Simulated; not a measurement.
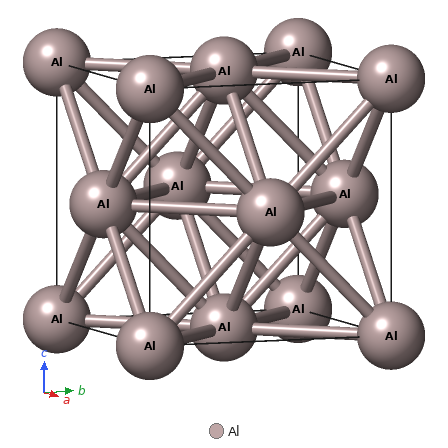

System: Al, space group Fm-3m (No. 225). The picture shows the conventional cell.

The given structure:
```
CELL_PARAMETERS angstrom
0.00000 2.02481 2.02481
2.02481 0.00000 2.02481
2.02481 2.02481 0.00000
ATOMIC_POSITIONS crystal
Al 0.00000 0.00000 0.00000
```

Computed with an electronic-structure code: volume and cell lengths of one structure relaxed by several density functionals; plane waves with PAW datasets, Γ-centred k mesh. All runs: no spin polarisation.

```tsv
setting	value
occupations	Gaussian
smearing width	0.1 eV
```

The space group named is that of the starting cell.

Predict the volume by functional. The cases: PBE+D3(BJ); PBE; LDA.

PBE+D3(BJ) gives 15.788 Å³/atom, LDA 15.804 Å³/atom and PBE 16.503 Å³/atom.

| functional | volume (Å³/atom) |
| --- | --- |
| PBE+D3(BJ) | 15.788 |
| PBE | 16.503 |
| LDA | 15.804 |

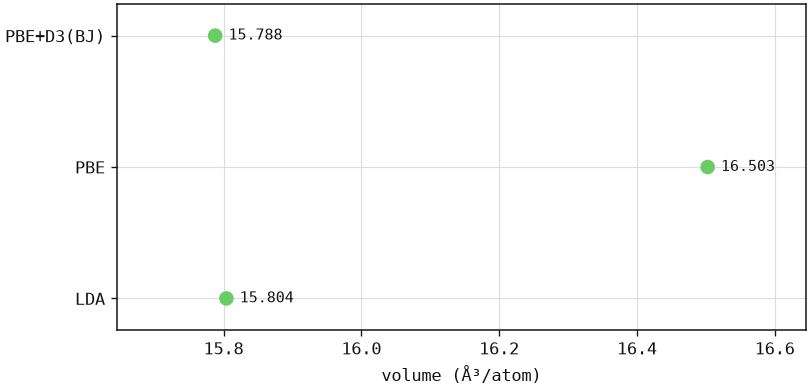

Cost: 3 of the runs behind this needed 1.7 to 11 s of wall time each, on 1 to 4 threads of Arm Neoverse V1 or Intel Xeon Platinum 8259CL (Skylake/Cascade Lake). The hosts were shared, so the times are rough. The program was a development build.
